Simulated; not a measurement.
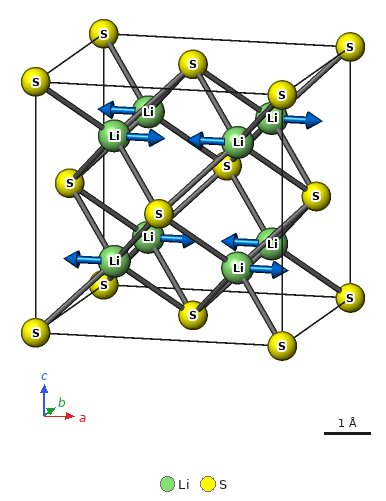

One vibrational mode of solid Li₂S at the zone centre. The blue arrows are the displacements of the atoms (eigenvector over the root of the mass), of arbitrary overall length and sign. Style: ball-and-stick. Shown: the conventional cell (4 times the calculation's cell), slightly off an axis. Lengths and directions refer to the drawn axes.

Theory: DFT PBEsol, scalar-relativistic, plane waves, PAW.

The input:
```yaml
crystal:
  lattice:
    - [0.0, 2.827314135, 2.827314135]
    - [2.827314135, 0.0, 2.827314135]
    - [2.827314135, 2.827314135, 0.0]
  atoms:
    - { symbol: Li, position: [0.25, 0.25, 0.25] }
    - { symbol: Li, position: [0.75, 0.75, 0.75] }
    - { symbol: S, position: [0.0, 0.0, 0.0] }
basis:
  ecutwfc: 420
kpoints:
  mp_grid: { grid: [8, 8, 8] }
hamiltonian:
  xc: pbesol
scf:
  occupations: { method: fixed }
output:
  eigenvalues: true
phonons:
  method: dfpt
  dielectric: true
  rigid_motions: translations
  raman: true
  eigenvectors: true
```

Launched with:
```bash
dft run input.yaml --threads 1 --pin off --max-ram 4096MiB --backend cpu --events-out ev --progress --plain --runs-dir out
```

Frequencies are those without the non-analytic (LO–TO) term.

What mode is this, and where does it lie in the spectrum?

This is the T₂g mode (triply degenerate; one member of the set is drawn) at 11.5 THz, the highest optical level, Raman-active by symmetry. The S atoms stay at rest; atoms of one kind move against one another, with no net shift of their sublattice.

Run time: the PBEsol phonon run behind this needed 40 s of wall time on one thread of AMD EPYC 9R45 (Zen 5), with a peak memory of 0.63 GiB. The host was shared, and the program was a development build.
